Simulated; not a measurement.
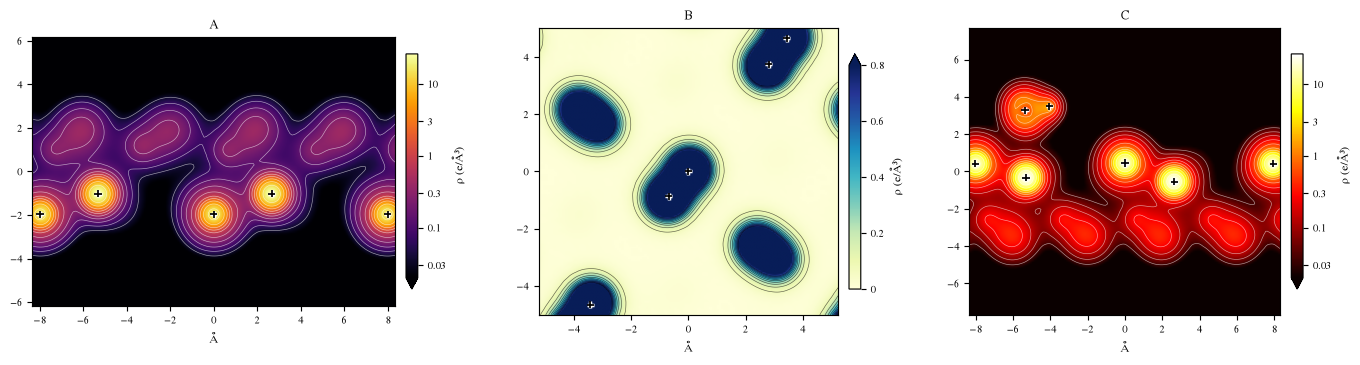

The valence electron density of 3 systems, each on a plane through atoms (crosses mark nuclei in the plane).

The calculation used DFT PBE+D3(BJ), scalar-relativistic, plane waves, PAW.

System 1: Cd8Te8H2S (slab), the (110) plane of the calculation cell, a cut from vacuum to vacuum. 

```yaml
crystal:
  lattice:
    - [9.21587, 0.00000, 0.00000]
    - [-4.60793, 7.98118, 0.00000]
    - [0.00000, 0.00000, 23.67965]
  atoms:
    - { symbol: Te, position: [0.50000, 0.00000, 0.33784] }
    - { symbol: Te, position: [0.50000, 0.50000, 0.33784] }
    - { symbol: Te, position: [0.00000, 0.00000, 0.33784] }
    - { symbol: Te, position: [0.00000, 0.50000, 0.33784] }
    - { symbol: Cd, position: [0.16667, 0.83333, 0.37756] }
    - { symbol: Cd, position: [0.16667, 0.33333, 0.37756] }
    - { symbol: Cd, position: [0.66667, 0.83333, 0.37756] }
    - { symbol: Cd, position: [0.66667, 0.33333, 0.37756] }
    - { symbol: Te, position: [0.50033, 0.75002, 0.50425] }
    - { symbol: Te, position: [0.51110, 0.25498, 0.50424] }
    - { symbol: Te, position: [0.99913, 0.74845, 0.50235] }
    - { symbol: Te, position: [0.99883, 0.25223, 0.50250] }
    - { symbol: Cd, position: [0.16742, 0.58425, 0.46282] }
    - { symbol: Cd, position: [0.17235, 0.08716, 0.47104] }
    - { symbol: Cd, position: [0.66462, 0.58393, 0.46216] }
    - { symbol: Cd, position: [0.66516, 0.08026, 0.46186] }
    - { symbol: S, position: [0.18910, 0.11027, 0.62381] }
    - { symbol: H, position: [0.23550, 0.99401, 0.63208] }
    - { symbol: H, position: [0.02609, 0.99052, 0.61971] }
```

System 2: CdTe (slab), the (110) plane of the calculation cell, a cut from vacuum to vacuum. 

```xyz
16
Lattice="9.2159 0.0000 0.0000 -4.6079 7.9812 0.0000 0.0000 0.0000 23.6797" Properties=species:S:1:pos:R:3 pbc="T T T"
Te    4.6079    0.0000    7.9999
Te    2.3040    3.9906    7.9999
Te    0.0000    0.0000    7.9999
Te   -2.3040    3.9906    7.9999
Cd   -2.3039    6.6510    8.9405
Cd    0.0000    2.6604    8.9405
Cd    2.3040    6.6510    8.9405
Cd    4.6080    2.6604    8.9405
Te    1.1549    5.9860   11.9405
Te    3.5353    2.0350   11.9402
Te    5.7590    5.9735   11.8955
Te    8.0428    2.0131   11.8990
Cd   -1.1493    4.6630   10.9594
Cd    1.1867    0.6956   11.1541
Cd    3.4343    4.6604   10.9438
Cd    5.7602    0.6406   10.9367
```

System 3: N (cell charge −2, with a compensating background) (cell with a defect), the (010) plane of the calculation cell. Spin-polarised.

```
N
1.0
     0.00000   -8.18864    5.32496
     0.00000    8.18864    5.32496
    -8.18864    0.00000   -5.32496
N
31
Direct
  0.80224 0.25003 0.05227
  0.30245 0.74820 0.05065
  0.55094 0.50000 0.05094
  0.30245 0.25180 0.55425
  0.54032 0.00000 0.54032
  0.05009 0.50000 0.55009
  0.80224 0.74997 0.55221
  0.48873 0.19427 0.19873
  0.25797 0.45791 0.20311
  0.74520 0.94514 0.20311
  0.00445 0.71000 0.19873
  0.75477 0.45964 0.70220
  0.00148 0.19749 0.70838
  0.51088 0.70689 0.70838
  0.24257 0.94744 0.70220
  0.44454 0.00000 0.44454
  0.20675 0.25582 0.46257
  0.70656 0.75361 0.46017
  0.95447 0.50000 0.45447
  0.70656 0.24639 0.95294
  0.90876 0.00000 0.90876
  0.45523 0.50000 0.95523
  0.20675 0.74418 0.95092
  0.48873 0.29000 0.29445
  0.24257 0.54036 0.29513
  0.75477 0.05256 0.29513
  0.00445 0.80573 0.29445
  0.74520 0.54209 0.80006
  0.00148 0.29311 0.80399
  0.51088 0.80251 0.80399
  0.25797 0.05486 0.80006
```

### Which map belongs to which system?

Panel A is system 2, CdTe: the plane holds Te and Cd. Cd–Te (2.82 Å): ρ is about 0.34 e/Å³ halfway. Panel B is system 3, N: the plane holds N. N–N (1.11 Å): ρ is about 4.5 e/Å³ halfway. Panel C is system 1, Cd8Te8H2S: the plane holds Te, Cd, S and H. S–H (1.35 Å): ρ at the midpoint is about 1.4 e/Å³.

Wall times: PBE+D3(BJ) single point (2 runs, 16 to 19 atoms), 24 to 26 s each; PBE+D3(BJ) relaxation (31 atoms), 68 s. They ran on 4 threads of Arm Neoverse V2. Launch command of the longest: `dft run input.yaml --threads 4 --pin off --max-ram 6144MiB --backend cpu --events-out ev --progress --plain --runs-dir out`. The times give a sense of scale, and aren't a controlled comparison. The hosts were shared, so the times are rough. The program was a development build.
